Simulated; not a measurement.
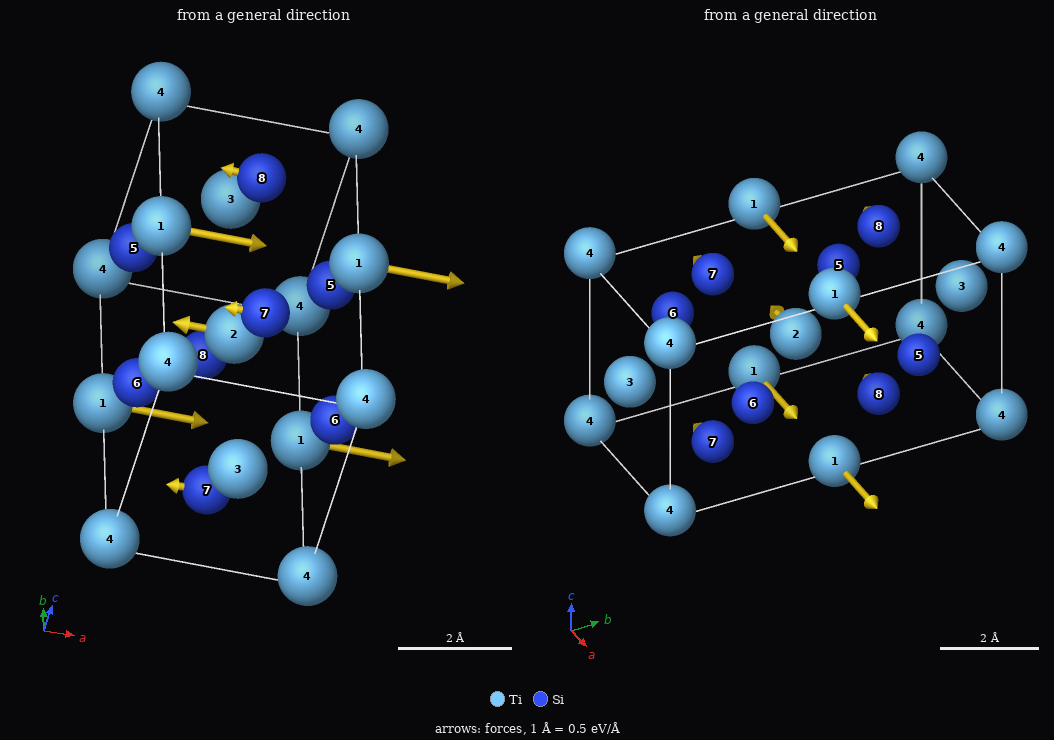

A spheres-only rendering, viewed from two general directions. The wireframe shows the simulation cell. The arrows are the computed forces on the atoms.

System: TiSi. Method: DFT r2SCAN, scalar-relativistic, plane waves, PAW; plane waves up to 500 eV, a 12×6×10 grid in reciprocal space, Gaussian smearing of 0.15 eV, no spin polarisation.

Q: Could this be the end point of a relaxation?

A: No. The atoms still feel forces of up to about 0.72 eV/Å, far above a usual threshold of 0.01 to 0.03 eV/Å.

Q: Which atom feels the largest force?

A: Ti1, about 0.72 eV/Å.

Provenance: a structure as deposited in the Crystallography Open Database. The cell was then strained or its atoms displaced on purpose. An electronic-structure calculation with the program was run on it.

The r2SCAN single point behind this (8 atoms in its input) took 46 s (wall time) on 2 threads of Intel Xeon 6975P-C (Granite Rapids), with a peak memory of 1.1 GiB. The host was shared with other jobs. The program was a development build.
